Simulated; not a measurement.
```cif
data_structure
_symmetry_space_group_name_H-M 'P 1'
_symmetry_Int_Tables_number 1
_cell_length_a 8.2258
_cell_length_b 8.2258
_cell_length_c 24.7393
_cell_angle_alpha 90.000
_cell_angle_beta 90.000
_cell_angle_gamma 120.000
_cell_volume 1449.69
loop_
_atom_site_label
_atom_site_type_symbol
_atom_site_fract_x
_atom_site_fract_y
_atom_site_fract_z
_atom_site_occupancy
F1 F 0.50000 0.50000 0.32337 1
F2 F 0.50000 0.00000 0.32337 1
F3 F 0.00000 0.50000 0.32337 1
F4 F 0.00000 0.00000 0.32337 1
Sr1 Sr 0.33333 0.16667 0.35731 1
Sr2 Sr 0.33333 0.66667 0.35731 1
Sr3 Sr 0.83333 0.16667 0.35731 1
Sr4 Sr 0.83333 0.66667 0.35731 1
F5 F 0.66667 0.33333 0.39124 1
F6 F 0.66667 0.83333 0.39124 1
F7 F 0.16667 0.33333 0.39124 1
F8 F 0.16667 0.83333 0.39124 1
F9 F 0.83333 0.66667 0.45697 1
F10 F 0.83187 0.16596 0.45739 1
F11 F 0.33409 0.66813 0.45739 1
F12 F 0.33404 0.16591 0.45739 1
Sr5 Sr 0.66780 0.33601 0.49178 1
Sr6 Sr 0.66821 0.83220 0.49178 1
Sr7 Sr 0.16667 0.33333 0.49242 1
Sr8 Sr 0.16399 0.83179 0.49178 1
F13 F 0.99964 0.49979 0.52432 1
F14 F 0.00021 0.99986 0.52432 1
F15 F 0.50014 0.50036 0.52432 1
F16 F 0.50000 0.00000 0.52485 1
Cl1 Cl 0.26540 0.84607 0.66397 1
C1 C 0.50000 0.00000 0.64250 1
Cl2 Cl 0.58067 0.23460 0.66397 1
Cl3 Cl 0.65393 0.91933 0.66397 1
H1 H 0.50000 0.00000 0.59820 1
```

The calculation used DFT PBE+D3(BJ), scalar-relativistic, plane waves, PAW.

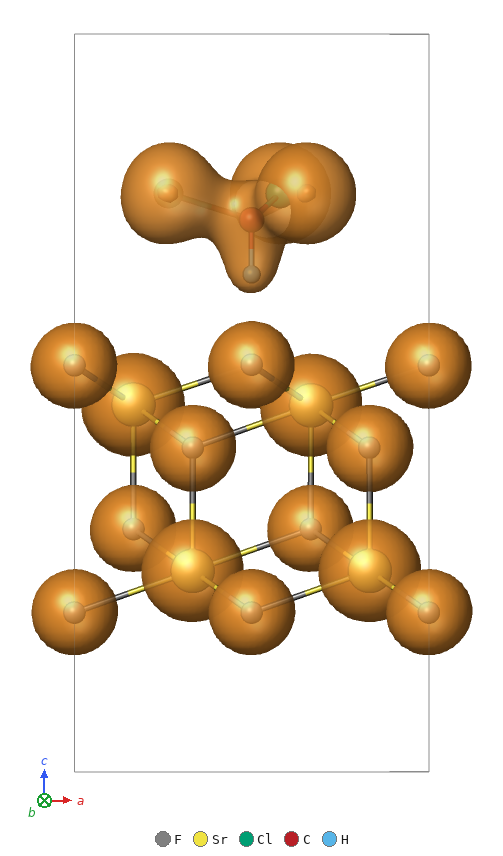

Sr$_{8}$HCCl$_{3}$F$_{16}$ (slab). Isosurface of the valence electron density at 0.5 e/Å³ (orange), seen along the b axis. Sticks mark near contacts.

The density is the valence pseudo-density of a PAW calculation; it isn't the true density close to the nuclei.

Q: How is the density connected at this value?

A: At this value the density breaks into separate islands; it holds about 80 % of the electrons treated as valence (semicore included). It bridges the shortest C–H (1.10 Å) and C–Cl (1.78 Å) contacts, where the density stays above the isovalue. It is pinched off along the shortest Sr–F (2.47 Å) and Sr–F (2.51 Å) contacts. On the grid the lowest density along these lines, outside the cores, is 2 e/Å³ (C–H, 1.10 Å), 1.3 e/Å³ (C–Cl, 1.78 Å), 0.23 e/Å³ (Sr–F, 2.47 Å) and 0.21 e/Å³ (Sr–F, 2.51 Å).

Q: Does the calculation give a band gap?

A: It is gapped, with a Kohn–Sham gap of 5.1 eV on the k-point mesh, an upper bound to the gap of this method.

The PBE+D3(BJ) relaxation behind this (29 atoms in its input) needed 71 s of wall time on 4 threads of Arm Neoverse V1, with a peak memory of 2.2 GiB. Launch command: `dft run input.yaml --threads 4 --pin off --max-ram 12288MiB --backend cpu --events-out ev --progress --plain --runs-dir out`. The host was shared, and the program was a development build.
